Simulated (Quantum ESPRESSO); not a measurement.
**A series of single points on Au**

System: Au (1 atom in the cell).
Method: Kohn-Sham DFT of a periodic cell, PBEsol, GBRV 1.5 PBEsol, no spin polarisation (Quantum ESPRESSO 7.5).

The 7 runs differ only in the geometry, by an even scaling of the cell at fixed fractional positions. The structure derives from a Materials Project entry.

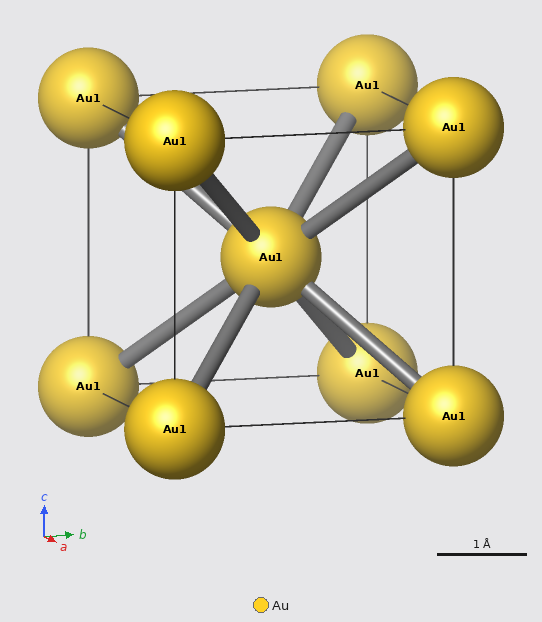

Figure 1. The structure of run 4 (ball-and-stick view of the cell 2 times as large as that of the calculation, set on its symmetry axes, seen slightly off an axis; atoms are numbered from 1 in the order of the input). An atom can appear more than once, as a periodic image.

## Input of run 4
```
&CONTROL
  calculation = 'scf'
  prefix = 'pwscf'
  outdir = './tmp'
  pseudo_dir = './pseudo'
  tstress = .true.
  disk_io = 'nowf'
/
&SYSTEM
  ibrav = 0
  nat = 1
  ntyp = 1
  ecutwfc = 45
  ecutrho = 360
  nbnd = 11
  occupations = 'smearing'
  smearing = 'fd'
  degauss = 0.00367493
/
&ELECTRONS
  conv_thr = 2d-10
  electron_maxstep = 120
  mixing_beta = 0.5
/
ATOMIC_SPECIES
Au   196.9666 au_pbesol_v1.uspp.F.UPF
CELL_PARAMETERS angstrom
  -1.6572690000    1.6572690000    1.6572690000
   1.6572690000   -1.6572690000    1.6572690000
   1.6572690000    1.6572690000   -1.6572690000
ATOMIC_POSITIONS crystal
Au     0.0000000000    0.0000000000    0.0000000000
K_POINTS automatic
11 11 11 0 0 0
```

Command:
```bash
OMP_NUM_THREADS=1 mpirun -n 2 pw.x -nk 2 -in pw.in > pw.out
```

Run 3 differs from it as follows:
```diff
-  -1.6572690000    1.6572690000    1.6572690000
-   1.6572690000   -1.6572690000    1.6572690000
-   1.6572690000    1.6572690000   -1.6572690000
+  -1.6461460541    1.6461460541    1.6461460541
+   1.6461460541   -1.6461460541    1.6461460541
+   1.6461460541    1.6461460541   -1.6461460541
```

## Results, with one run withheld

```tsv
run	volume per atom (Å³)	free energy per atom, from the lowest run given (meV)	pressure (GPa)
1	17.115	0.00	−0.70
2	17.479	5.24	−3.99
3	17.843	?	?
4	18.207	35.57	−9.25
5	18.571	58.87	−11.36
6	18.935	86.62	−13.18
7	19.299	118.23	−14.75
```

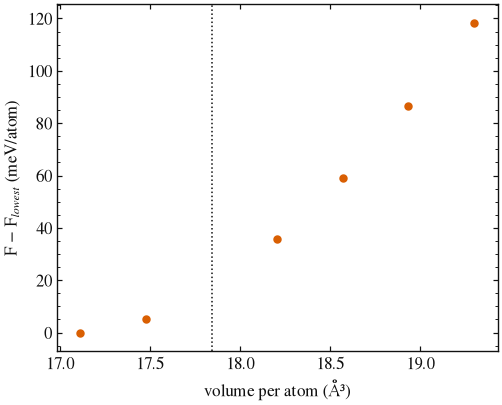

Figure 2. Free energy per atom of the runs given; the dotted line marks run 3.

What should run 3 give?

A cubic polynomial in V^(−2/3) (the Birch–Murnaghan form), fitted to the 6 runs given, misses them by at most 0.01 meV per atom. With x = V^(−2/3) − 0.14431 Å⁻², it reads F = 37.545 − 11114 x + 7.8633e+05 x² + 4.9441e+06 x³ (meV per atom). At run 3 it gives 17.41 meV per atom, and the run itself gives 17.41. The slope of the fit gives a pressure −dF/dV of −6.73 GPa there, and the run prints −6.81 GPa. The two needn't agree exactly: the fit is approximate, and the printed stress carries an error of its own. The fit has no minimum inside this range.

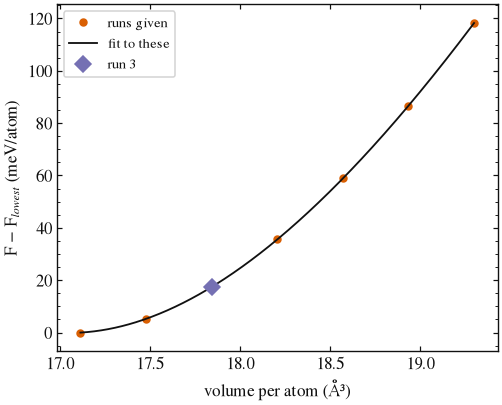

Figure 3. The fit and the withheld run.

## Some lines of the output (run 3)
```
[...]
     unit-cell volume          =     120.4098 (a.u.)^3
     number of k points=    56  Fermi-Dirac smearing, width (Ry)=  0.0037
     total energy              =    -114.72513750 Ry
     total energy              =    -114.74561577 Ry
     total energy              =    -114.74688290 Ry
     total energy              =    -114.74691222 Ry
     total energy              =    -114.74691632 Ry
     total energy              =    -114.74691643 Ry
     the Fermi energy is    14.2635 ev
!    total energy              =    -114.74691643 Ry
     The total energy is F=E-TS. E is the sum of the following terms:
     Computing stress (Cartesian axis) and pressure
          total   stress  (Ry/bohr**3)                   (kbar)     P=      -68.15
```

Notes: Spin–orbit coupling is left out, which matters for Au.

Timing: 7 timed runs behind this (PBEsol single point) took 3.9 to 4.3 s of wall time each (median 4.2 s), on 2 MPI ranks of Intel Xeon 6975P-C (Granite Rapids). The hosts were shared with other jobs, which can slow a run.
